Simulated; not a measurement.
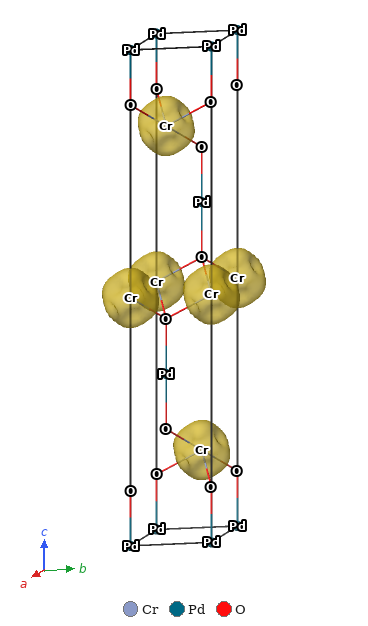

Figure. CrPdO2. Isosurface of the spin density (up minus down) at +0.15 e/Å³ (yellow), seen slightly off an axis. Sticks mark near contacts.

Space group R-3m; a structure from a database of computed crystals, not necessarily the ambient phase; not relaxed (largest force 0.5 eV/Å); computed pressure about 52 GPa in this cell; spin-polarised.

These are results of an electronic-structure code, DFT, PBE, PAW with the program's default frozen-core files, scalar-relativistic, not measurements.

Core electrons are frozen (PAW), and the valence fields are smoothed inside the atomic spheres.

```yaml
crystal:
  lattice:
    - [2.78886, 0.00000, 0.00000]
    - [-1.39443, 2.41523, 0.00000]
    - [0.00000, 0.00000, 17.10595]
  atoms:
    - { symbol: Cr, position: [0.33333, 0.66667, 0.16667] }
    - { symbol: Cr, position: [0.00000, 0.00000, 0.50000] }
    - { symbol: Cr, position: [0.66667, 0.33333, 0.83333] }
    - { symbol: Pd, position: [0.00000, 0.00000, 0.00000] }
    - { symbol: Pd, position: [0.66667, 0.33333, 0.33333] }
    - { symbol: Pd, position: [0.33333, 0.66667, 0.66667] }
    - { symbol: O, position: [0.66667, 0.33333, 0.22201] }
    - { symbol: O, position: [0.33333, 0.66667, 0.55534] }
    - { symbol: O, position: [0.00000, 0.00000, 0.88867] }
    - { symbol: O, position: [0.00000, 0.00000, 0.11133] }
    - { symbol: O, position: [0.66667, 0.33333, 0.44466] }
    - { symbol: O, position: [0.33333, 0.66667, 0.77799] }
```

Which atoms carry the moments, and with what signs?

The spin density sits on Cr: +2.1 μB (×3) in one cell of 12 atoms: parallel moments, as they must be, since the calculation's own cell holds one magnetic site. The cell of the calculation (4 atoms) carries 2.7 μB of net spin moment.

Time and hardware: the run behind this (4 atoms in its input) needed 11 s on 2 threads of Arm Neoverse V2, with a peak memory of 0.48 GiB. Launch command: `dft run input.yaml --threads 2 --pin off --max-ram 6144MiB --backend cpu --events-out ev --progress --plain --runs-dir out`. The host was shared with other jobs. The program was a development build.
